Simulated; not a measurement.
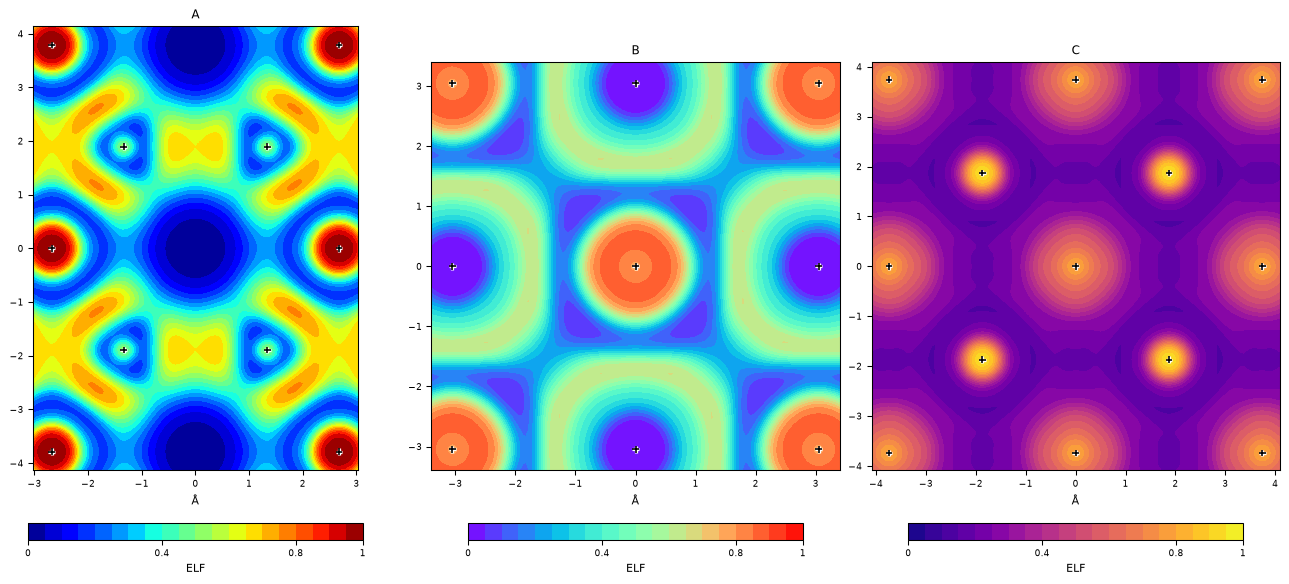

The electron localisation function of 3 systems, each on a plane through atoms (crosses mark nuclei in the plane).

Level of theory: Kohn-Sham DFT of a periodic cell, PBE, built-in PAW.

System 1: LuSb, the (100) plane of the conventional cell. Space group Fm-3m; a cell that goes back to a database of computed crystals (as listed there, or changed since), not necessarily the ambient phase.

```
Lu Sb
1.0
     6.09422    0.00000    0.00000
     0.00000    6.09422    0.00000
     0.00000    0.00000    6.09422
Lu Sb
4 4
Cartesian
  0.0000 0.0000 0.0000
  3.0471 3.0471 0.0000
  3.0471 0.0000 3.0471
  0.0000 3.0471 3.0471
  3.0471 0.0000 0.0000
  0.0000 3.0471 0.0000
  0.0000 0.0000 3.0471
  3.0471 3.0471 3.0471
```

System 2: Cu3Au, the (100) plane of the conventional cell. Space group Pm-3m; computed pressure about 5 GPa in this cell.

```yaml
crystal:
  lattice:
    - [3.74000, 0.00000, 0.00000]
    - [0.00000, 3.74000, 0.00000]
    - [0.00000, 0.00000, 3.74000]
  atoms:
    - { symbol: Au, position: [0.00000, 0.00000, 0.00000] }
    - { symbol: Cu, position: [0.50000, 0.50000, 0.00000] }
    - { symbol: Cu, position: [0.50000, 0.00000, 0.50000] }
    - { symbol: Cu, position: [0.00000, 0.50000, 0.50000] }
```

System 3: CoSi2, the (011) plane of the conventional cell. Space group Fm-3m; the program warned that a starting moment wasn't kept; spin-polarised, but the moments vanished.

```cif
data_structure
_symmetry_space_group_name_H-M 'P 1'
_symmetry_Int_Tables_number 1
_cell_length_a 5.3560
_cell_length_b 5.3560
_cell_length_c 5.3560
_cell_angle_alpha 90.000
_cell_angle_beta 90.000
_cell_angle_gamma 90.000
_cell_volume 153.65
loop_
_atom_site_label
_atom_site_type_symbol
_atom_site_fract_x
_atom_site_fract_y
_atom_site_fract_z
_atom_site_occupancy
Co1 Co 0.00000 0.00000 0.00000 1
Co2 Co 0.50000 0.50000 0.00000 1
Co3 Co 0.50000 0.00000 0.50000 1
Co4 Co 0.00000 0.50000 0.50000 1
Si1 Si 0.75000 0.25000 0.25000 1
Si2 Si 0.25000 0.75000 0.25000 1
Si3 Si 0.25000 0.25000 0.75000 1
Si4 Si 0.75000 0.75000 0.75000 1
Si5 Si 0.25000 0.25000 0.25000 1
Si6 Si 0.75000 0.75000 0.25000 1
Si7 Si 0.75000 0.25000 0.75000 1
Si8 Si 0.25000 0.75000 0.75000 1
```

Which map belongs to which system?

Answer. Panel A is system 3, CoSi2: the plane holds Co and Si. Co–Si (2.32 Å): the ELF peaks at about 0.75 in the valence shell of Si, 0.9 Å from its nucleus, and is about 0.50 at the midpoint. Panel B is system 1, LuSb: the plane holds Lu and Sb. Lu–Sb (3.05 Å): the ELF peaks at about 0.65 in the valence shell of Sb, 1.3 Å from its nucleus, and is about 0.45 at the midpoint. Panel C is system 2, Cu3Au: the plane holds Au and Cu. Cu–Au (2.64 Å): the ELF is about 0.25 at the midpoint: no shared electron pair shows on this line.

Wall-clock times: PBE single point (2 runs, 3 to 4 atoms), 0.98 to 2.1 s each; PBE cell relaxation (2 atoms), 3.9 s. They ran on 2 threads of Intel Xeon 6975P-C (Granite Rapids) or Intel Xeon Platinum 8488C (Sapphire Rapids). Launch command: `dft run input.yaml --threads 2 --pin off --max-ram 5632MiB --backend cpu --events-out ev --progress --plain --runs-dir out`. The times give a sense of scale, and aren't a controlled comparison. The hosts were shared, and the program was a development build.
